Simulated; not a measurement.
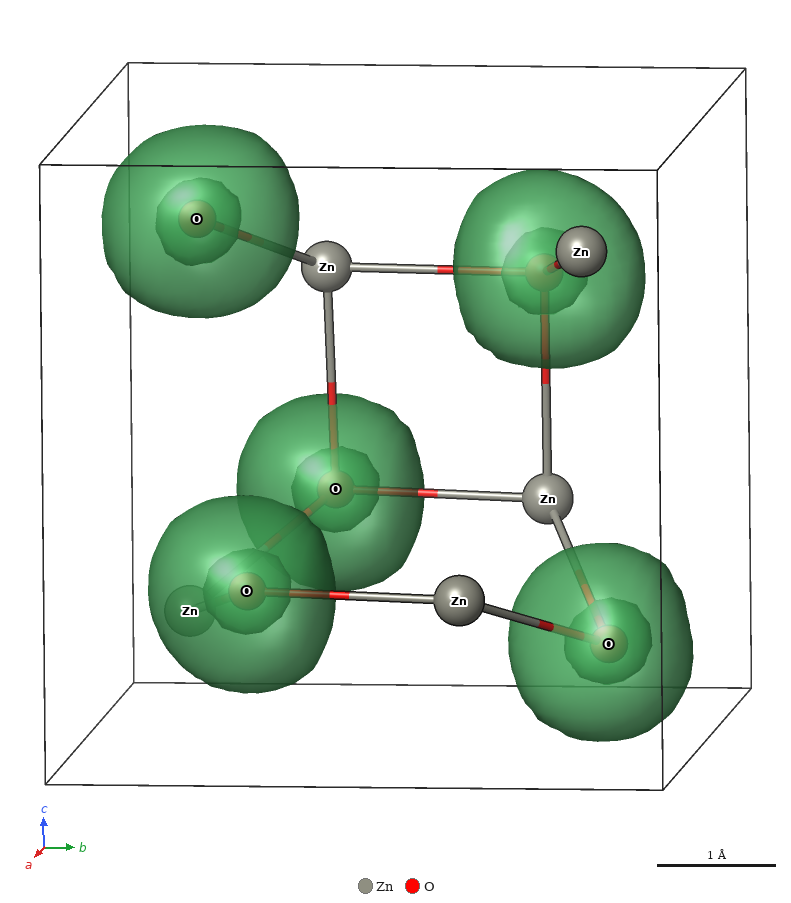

The picture shows: ZnO. Isosurface of the electron localisation function at 0.7 (green), seen slightly off an axis. Only the valence region is drawn (cores and ρ < 0.01 e/Å³ removed). Sticks mark near contacts.

Space group P1; a cell that goes back to a database of computed crystals (as listed there, or changed since), not necessarily the ambient phase.

Computed with DFT r2SCAN, plane waves, PAW.

Core electrons are frozen (PAW), and the valence fields are smoothed inside the atomic spheres.

**Describe the localisation domains.**

At this value the surface marks out four regions wrapped around O (the valence shell of each), counted in one cell of 8 atoms. Any copies at cell faces, edges or corners count once. Along the contacts the grid gives the following. Zn–O (1.74 Å): the ELF peaks at about 0.85 in the valence shell of O, 0.5 Å from its nucleus, and is about 0.35 at the midpoint. Zn–O (1.85 Å): the ELF peaks at about 0.85 in the valence shell of O, 0.6 Å from its nucleus, and is about 0.30 at the midpoint.

The run behind this (8 atoms in its input) needed 13 s on one thread of Arm Neoverse V2. The host was shared, so the time is rough. The program was a development build.
